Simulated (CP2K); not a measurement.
**AlP: 6 runs along one coordinate**

System: AlP (F-43m, 2 atoms in the cell).
Method: Kohn-Sham DFT of a periodic cell, LDA, GTH-PADE with UZH-TZVP basis, no spin polarisation (CP2K 2026.2).

The 6 runs differ only in the geometry, by an even scaling of the cell at fixed fractional positions. The structure derives from an entry of the Crystallography Open Database.

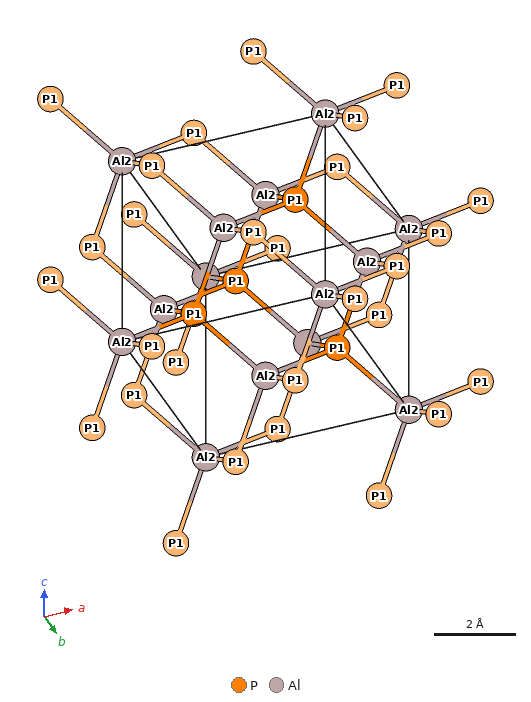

Figure 1. The structure of run 4 (ball-and-stick view of the cell 4 times as large as that of the calculation, set on its symmetry axes, seen at an oblique angle; neighbours outside the cell are drawn fainter; atoms are numbered from 1 in the order of the input).

**Input of run 4**
```
&GLOBAL
  PROJECT alp_eos
  RUN_TYPE ENERGY_FORCE
  PRINT_LEVEL LOW
&END GLOBAL
&FORCE_EVAL
  METHOD QS
  STRESS_TENSOR ANALYTICAL
  &DFT
    BASIS_SET_FILE_NAME BASIS_MOLOPT_UZH
    POTENTIAL_FILE_NAME GTH_POTENTIALS
    WFN_RESTART_FILE_NAME previous-RESTART.kp
    &MGRID
      CUTOFF 450
      REL_CUTOFF 60
      NGRIDS 4
    &END MGRID
    &QS
      METHOD GPW
      EPS_DEFAULT 1.0E-9
    &END QS
    &KPOINTS
      SCHEME MONKHORST-PACK 8 8 8
      GAMMA_CENTERED T
      SYMMETRY T
      SYMMETRY_BACKEND SPGLIB
    &END KPOINTS
    &SCF
      SCF_GUESS RESTART
      EPS_SCF 1.0E-6
      MAX_SCF 100
      ADDED_MOS 10
      CHOLESKY OFF
      EPS_EIGVAL 1.0E-7
      &DIAGONALIZATION ON
        ALGORITHM STANDARD
      &END DIAGONALIZATION
      &MIXING ON
        METHOD BROYDEN_MIXING
        ALPHA 0.4
        BETA 1.5
        NBUFFER 8
      &END MIXING
      &SMEAR ON
        METHOD FERMI_DIRAC
        ELECTRONIC_TEMPERATURE 300.56
      &END SMEAR
    &END SCF
    &XC
      &XC_FUNCTIONAL
        &LDA_X
        &END LDA_X
        &LDA_C_PW
        &END LDA_C_PW
      &END XC_FUNCTIONAL
    &END XC
    &PRINT
      &KPOINTS ON
      &END KPOINTS
      &MULLIKEN ON
      &END MULLIKEN
      &MO ON
        ENERGIES T
        OCCUPATION_NUMBERS T
        &EACH
          QS_SCF 0
        &END EACH
        ADD_LAST NUMERIC
      &END MO
    &END PRINT
  &END DFT
  &SUBSYS
    &CELL
      ABC 3.8799658946 3.8799658947 3.8799658947
      ALPHA_BETA_GAMMA 60.0000000005 60.0000000011 60.0000000004
      PERIODIC XYZ
    &END CELL
    &COORD
      SCALED
      P   0.7500000000 0.7500000000 0.7500000000
      Al  0.0000000000 0.0000000000 0.0000000000
    &END COORD
    &KIND P
      BASIS_SET TZVP-MOLOPT-PBE-GTH-q5
      POTENTIAL GTH-PADE-q5
    &END KIND
    &KIND Al
      BASIS_SET TZVP-MOLOPT-PBE-GTH-q3
      POTENTIAL GTH-PADE-q3
    &END KIND
    &PRINT
      &ATOMIC_COORDINATES ON
      &END ATOMIC_COORDINATES
      &CELL ON
      &END CELL
    &END PRINT
  &END SUBSYS
  &PRINT
    &FORCES ON
    &END FORCES
    &STRESS_TENSOR ON
    &END STRESS_TENSOR
  &END PRINT
&END FORCE_EVAL
```

Command:
```bash
OMP_NUM_THREADS=2 cp2k.psmp -i alp_eos.inp -o alp_eos.out
```

Lattice vectors (Å) and fractional positions of run 4:
```
   3.879966    0.000000    0.000000
   1.939983    3.360149    0.000000
   1.939983    1.120050    3.167979
P   0.750000  0.750000  0.750000
Al  0.000000  0.000000  0.000000
```

Run 3 has the same physical settings and fractional positions; its lattice vectors (Å) are:
```
   3.828570    0.000000    0.000000
   1.914285    3.315639    0.000000
   1.914285    1.105213    3.126014
```

**Results, with one run withheld**

| run | volume per atom (Å³) | free energy per atom, from the lowest run given (meV) | pressure (GPa) | gap on the mesh (eV) |
| --- | --- | --- | --- | --- |
| 1 | 19.031 | 9.04 | 4.67 | 1.39 |
| 2 | 19.436 | 0.00 | 2.52 | 1.44 |
| 3 | 19.841 | ? | ? | ? |
| 4 | 20.651 | 2.04 | −2.78 | 1.56 |
| 5 | 21.056 | 10.92 | −4.22 | 1.59 |
| 6 | 21.461 | 23.23 | −5.51 | 1.62 |

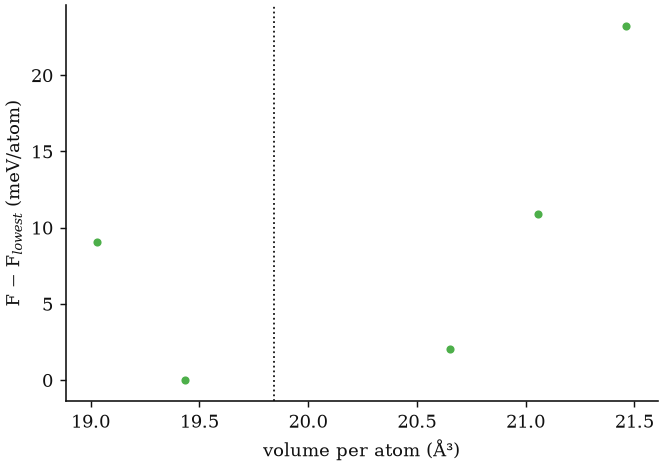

Figure 2. Free energy per atom of the runs given; the dotted line marks run 3.

Fit the runs given and predict run 3.

A cubic polynomial in V^(−2/3) (the Birch–Murnaghan form), fitted to the 5 runs given, misses them by under 0.01 meV per atom. With x = V^(−2/3) − 0.13442 Å⁻², it reads F = −2.6542 − 1948.7 x + 6.7037e+05 x² + 1.8386e+05 x³ (meV per atom). At run 3 it gives −3.85 meV per atom, and the run itself gives −3.85. The slope of the fit gives a pressure −dF/dV of 0.56 GPa there, and the run prints 0.57 GPa. The fit has its minimum at 19.967 Å³ per atom, where V d²F/dV² gives 88.4 GPa: the bulk modulus at this level, since symmetry fixes the shape and the positions. The gap on the mesh goes, without turning, from 1.39 eV in run 1 to 1.62 eV in run 6; run 3 has 1.48 eV. These are gaps of this functional on this mesh, which can miss the band edges; they aren't the measured gap.

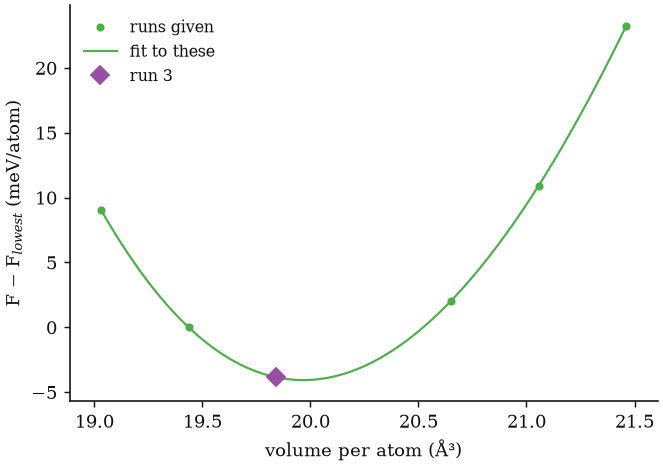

Figure 3. The fit and the withheld run.

**Some lines of the output (run 3)**
```
[...]
 MO| Band gap:            0.134244 a.u.          3.652965 eV
 MO| Band gap:            0.170283 a.u.          4.633626 eV
 MO| Band gap:            0.159589 a.u.          4.342646 eV
 MO| Band gap:            0.140936 a.u.          3.835058 eV
 MO| Band gap:            0.148138 a.u.          4.031033 eV
 MO| Band gap:            0.155061 a.u.          4.219425 eV
 MO| Band gap:            0.165330 a.u.          4.498846 eV
 MO| Band gap:            0.163018 a.u.          4.435941 eV
 MO| Band gap:            0.162610 a.u.          4.424845 eV
 MO| Band gap:            0.176036 a.u.          4.790186 eV
 MO| Band gap:            0.186343 a.u.          5.070656 eV
 MO| Band gap:            0.209447 a.u.          5.699332 eV
 MO| Band gap:            0.215232 a.u.          5.856749 eV
 MO| Band gap:            0.197567 a.u.          5.376075 eV
```

Time and hardware: 6 timed runs behind this (LDA single point; inputs of 2 atoms) took 9.5 to 11 s of wall time each (median 10 s), on 2 threads of Arm Neoverse V2. The hosts were shared with other jobs.
